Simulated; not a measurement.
**CoO: density, localisation and related maps**

```cif
data_structure
_symmetry_space_group_name_H-M 'P 1'
_symmetry_Int_Tables_number 1
_cell_length_a 3.0144
_cell_length_b 4.2630
_cell_length_c 3.0144
_cell_angle_alpha 90.000
_cell_angle_beta 90.000
_cell_angle_gamma 90.000
_cell_volume 38.74
loop_
_atom_site_label
_atom_site_type_symbol
_atom_site_fract_x
_atom_site_fract_y
_atom_site_fract_z
_atom_site_occupancy
Co1 Co 0.50000 0.50000 0.62440 1
Co2 Co 0.00000 0.00000 0.12440 1
O1 O 0.50000 0.00000 0.50000 1
O2 O 0.00000 0.50000 0.00000 1
```

Space group Imm2; changed on purpose from its base cell (all Co atoms moved +0.375 Å, as atom 1 towards its neighbour atom 1 (Co) at 3.014 A); not relaxed (largest force 0.9 eV/Å); spin-polarised.

Theory: DFT PBEsol, scalar-relativistic, plane waves, PAW.

Core electrons are frozen (PAW), and the valence fields are smoothed inside the atomic spheres.

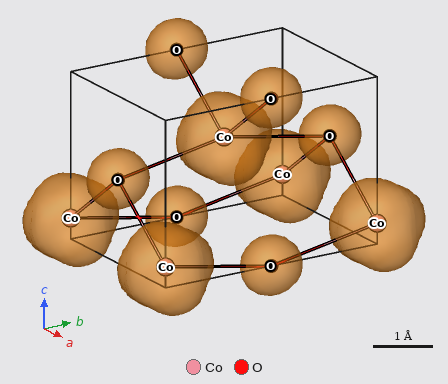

Figure 1. Isosurface of the magnetisation density (up minus down) at +0.2 e/Å³ (orange), seen at an oblique angle. Sticks mark near contacts.

Q: Describe the spin distribution.

A: The largest spin moments sit on Co: +2.3 μB (×2) in one cell of 4 atoms, with smaller moments on O (up to +0.34 μB): parallel main moments, as they must be, since the calculation's own cell holds one magnetic site. The cell of the calculation (2 atoms) carries 2.9 μB of net spin moment.

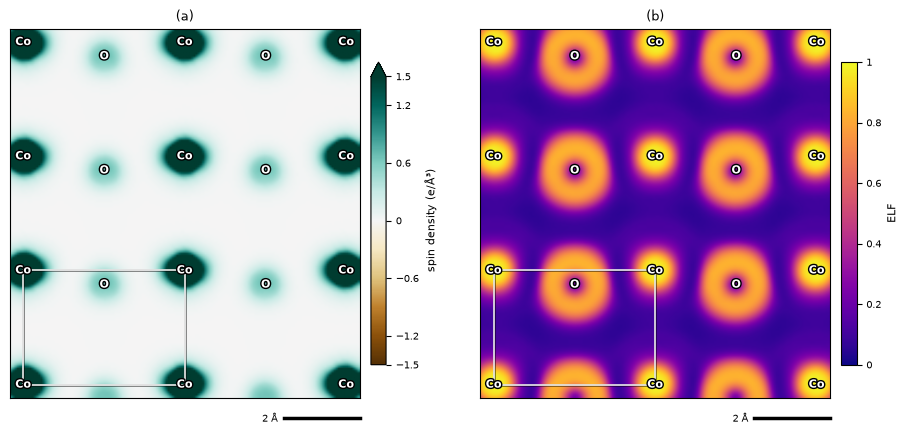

Figure 2. (a) magnetisation density (up minus down); (b) ELF on the (100) plane of the conventional cell.

Q: What do the fields say about this system?

A:
- The section cuts through Co and O sites.
- Co–O (2.16 Å): the ELF peaks at about 0.80 in the valence shell of O, 0.6 Å from its nucleus, and is about 0.15 at the midpoint (no localised pair shows between them).
- The features right at Co lie inside the PAW spheres, where the map follows smoothed inner orbitals and isn't to be read closely.

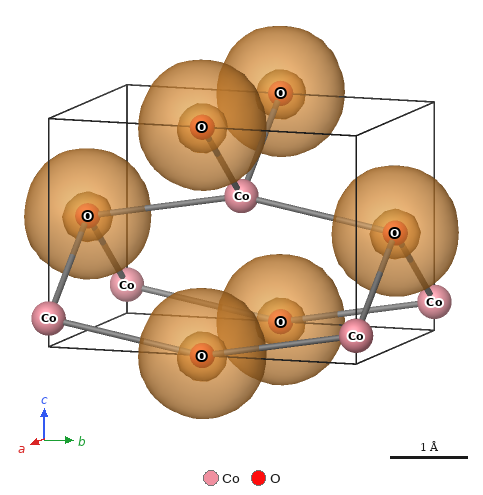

Figure 3. Isosurface of the electron localisation function at 0.65 (orange), seen slightly off an axis. Core shells and regions of very low density are left out. Sticks mark near contacts.

Q: Identify the bonds, lone pairs and shells in this picture.

A: At this value the surface marks out two regions wrapped around O (the valence shell of each), counted in one cell of 4 atoms. Regions shared between cells count once. Along the contacts the grid gives the following. Co–O (1.89 Å): the ELF peaks at about 0.80 in the valence shell of O, 0.6 Å from its nucleus, and is about 0.20 at the midpoint: no localised pair shows between them.

Q: Does the calculation make it a metal, or give it a gap?

A: It has no gap at the Fermi level in this calculation; for some compounds with open d or f shells that is a failure of the functional, or of the magnetic order tried, and not a property.

Run time: the PBEsol single point behind this (2 atoms in its input) took 2.6 min of wall time on one thread of Intel Xeon Platinum 8259CL (Skylake/Cascade Lake), with a peak memory of 1.1 GiB. Launch command: `dft run input.yaml --threads 1 --pin off --max-ram 2560MiB --backend cpu --events-out ev --progress --plain --runs-dir out`. The host was shared with other jobs. The program was a development build.
